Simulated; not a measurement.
# A series of single points on MgO

System: MgO (I4/mmm, 2 atoms in the cell).
Method: DFT r2SCAN, scalar-relativistic, plane waves, PAW, no spin polarisation.

The 7 runs differ only in the geometry, by a strain of the cell at fixed fractional positions. Against run 4, the strain is εxx = η. The structure derives from an entry of the Crystallography Open Database.

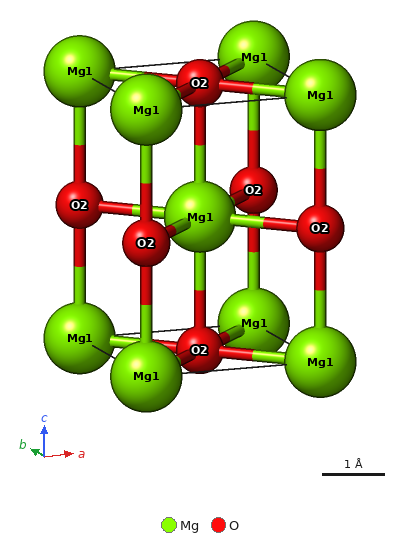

Figure 1. The structure of run 4 (ball-and-stick view of the cell 2 times as large as that of the calculation, set on its symmetry axes, seen slightly off an axis; atoms are numbered from 1 in the order of the input). An atom can appear more than once, as a periodic image.

**Input of run 4**
```yaml
crystal:
  lattice:
    - [0.0, 2.13515, 2.13515]
    - [2.215218125, 0.0, 2.13515]
    - [2.215218125, 2.13515, 0.0]
  atoms:
    - { symbol: Mg, position: [0.0, 0.0, 0.0] }
    - { symbol: O, position: [0.5, 0.5, 0.5] }
basis:
  ecutwfc: 500
kpoints:
  mp_grid: { grid: [10, 10, 10] }
hamiltonian:
  xc: r2scan
scf:
  occupations: { method: gaussian, width: 0.05 }
output:
  forces: true
  stress: true
  eigenvalues: true
```

Command:
```bash
dft run input.yaml --threads 1 --pin off --max-ram 2560MiB --backend cpu --events-out ev --progress --plain --runs-dir out
```

Run 5 differs from it as follows:
```diff
-    - [2.215218125, 0.0, 2.13515]
-    - [2.215218125, 2.13515, 0.0]
+    - [2.375354375, 0.0, 2.13515]
+    - [2.375354375, 2.13515, 0.0]
```

**Results, with one run withheld**

```tsv
run	strain parameter η (%)	free energy per atom, from the lowest run given (meV)	pressure (GPa)	gap on the mesh (eV)
1	−14.4578	114.49	20.51	6.23
2	−10.8434	30.61	7.95	5.90
3	−7.2289	0.00	−0.88	5.56
4	0.0000	28.68	−11.38	4.82
5	7.2289	?	?	?
6	9.0313	133.65	−17.09	3.97
7	10.8434	157.33	−17.68	3.83
```

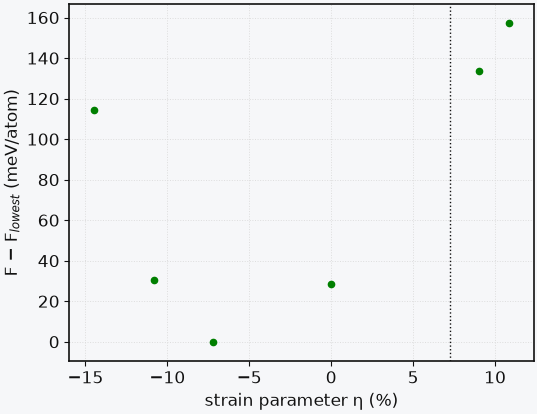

Figure 2. Free energy per atom of the runs given; the dotted line marks run 5.

Estimate the energy of run 5 from the others.

A cubic polynomial in the coordinate, fitted to the 6 runs given, misses them by at most 2.95 meV per atom. With x = η + 2.1092, it reads F = 9.3295 + 7.0894 x + 0.80053 x² − 0.036931 x³ (meV per atom). At run 5 it gives 115.27 meV per atom, and the run itself gives 110.41. The fit has its minimum at η = −5.6631 %. The gap on the mesh goes, without turning, from 6.23 eV in run 1 to 3.83 eV in run 7; run 5 has 4.12 eV. These are gaps of this functional on this mesh, which can miss the band edges; they aren't the measured gap.

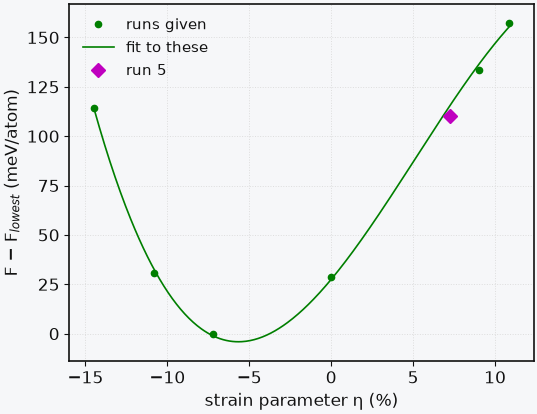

Figure 3. The fit and the withheld run.

**Output, shortened to warnings, some set-up lines, iterations and results (run 5)**
```
Basis set: ecut = 500 eV, 557 PW (Γ), exchange–correlation on 96×96×96 points (64 copies of the dense FFT grid, shifted against one another)
Symmetry: 16 space group operations
k-points: 102 of 1000
Initial density: superposition of atomic densities (neutral atoms: chi_scale 0, normalization atom), corrected by the library's trained network
[...]
SCF iter   1: F=—  HF=-2498.037368 eV  |F-HF|=—  |Δ(HF+E_count)|=         —  Δρ=1.01e-2  dr2=1.50e-2  dr2_τ=5.34e-2  ethr=1.77e-3  ⟨swp⟩=5.8  Hψ=7235  notcnv=0
SCF iter   2: F=—  HF=-2498.101180 eV  |F-HF|=—  |Δ(HF+E_count)|=   6.38e-2  Δρ=5.11e-3  dr2=1.86e-3  dr2_τ=4.78e-4  ethr=9.39e-5  ⟨swp⟩=2.0  Hψ=3161  notcnv=0
SCF iter   3: F=—  HF=-2498.101270 eV  |F-HF|=—  |Δ(HF+E_count)|=   9.02e-5  Δρ=1.44e-3  dr2=4.54e-4  dr2_τ=5.01e-5  ethr=1.17e-5  ⟨swp⟩=2.9  Hψ=2340  notcnv=0
SCF iter   4: F=—  HF=-2498.101205 eV  |F-HF|=—  |Δ(HF+E_count)|=   6.53e-5  Δρ=6.33e-4  dr2=5.04e-5  dr2_τ=7.35e-6  ethr=2.84e-6  ⟨swp⟩=2.0  Hψ=1569  notcnv=0
SCF iter   5: F=—  HF=-2498.101193 eV  |F-HF|=—  |Δ(HF+E_count)|=   1.24e-5  Δρ=6.69e-5  dr2=4.17e-7  dr2_τ=6.57e-8  ethr=3.15e-7  ⟨swp⟩=2.1  Hψ=1495  notcnv=0
SCF iter   6: F=-2498.101193 eV  HF=-2498.101193 eV  |F-HF|=3.64e-10  |Δ(HF+E_count)|=   2.12e-7  Δρ=6.72e-6  dr2=4.19e-9  dr2_τ=8.62e-10  ethr=6.25e-10  ⟨swp⟩=5.5  Hψ=5542  …
SCF 1 converged in 6 iterations: F = -2498.101193 eV  dr2 = 4.19e-9
SCF converged after 6 iterations
Free energy (F): -2498.101193 eV
Harris-Foulkes:  -2498.101193 eV  (|F-HF|=3.64e-10)
Internal energy: -2498.101193 eV  (E = F + TS)
E sigma→0 (E₀):  -2498.101193 eV
Fermi energy:    8.199677 eV
--- Per-component energies (eV) ---
  E_band       = -341.201596
  E_kinetic    = 252.902651
  E_local      = -1705.773773  (includes V_loc(G=0)·N_el)
  E_nonlocal   = 142.364551
  E_hartree    = 593.621108
  E_xc         = -101.962497
  E_vxc        = -147.401819  (∫ρ·V_xc dr)
  E_paw        = -456.160567  (= ΣΔE_a)
  E_vpaw       = -80.273309  (= ΣTr[D̂ρ^β])
  E_aug_tail   = 0.001017  (compensation charges beyond the density's cutoff)
  E_vtau       = 9.736820  (kinetic-family band-sum trace: ∫τ·v_τ [+ j·A + Jᵃ·Aᵃ] dr)
  E_ewald      = -1223.035533
  E_core_change = -0.058149  (= ΣΔE_core)
  E_smearing   = -0.000000  (= −TS)
  E_closure    = -0.000000  (closes the sum)
  Σ components = -2498.101193   (vs F -2498.101193, Δ=0.00e0)
--- Forces (eV/Å), atoms counted from 1 ---
  atom   1  Mg     0.00000000     0.00000000    -0.00000000
  atom   2  O      0.00000000    -0.00000000    -0.00000000
  max |Σ_I F_I| component: 8.04e-30 eV/Å
--- Stress (GPa, compression-positive) ---
      -20.222139       0.000000       0.000000
        0.000000     -14.428245      -0.000000
        0.000000       0.000000     -14.428245
  P = ⅓ Tr σ = -16.3595 GPa (-163.595 kbar)
```

Run times: 7 timed runs behind this (r2SCAN single point; inputs of 2 atoms) took 2.5 to 3 s of wall time each (median 2.7 s), on one thread of Intel Xeon at 2.7 GHz. The hosts were shared, and the program was a development build.
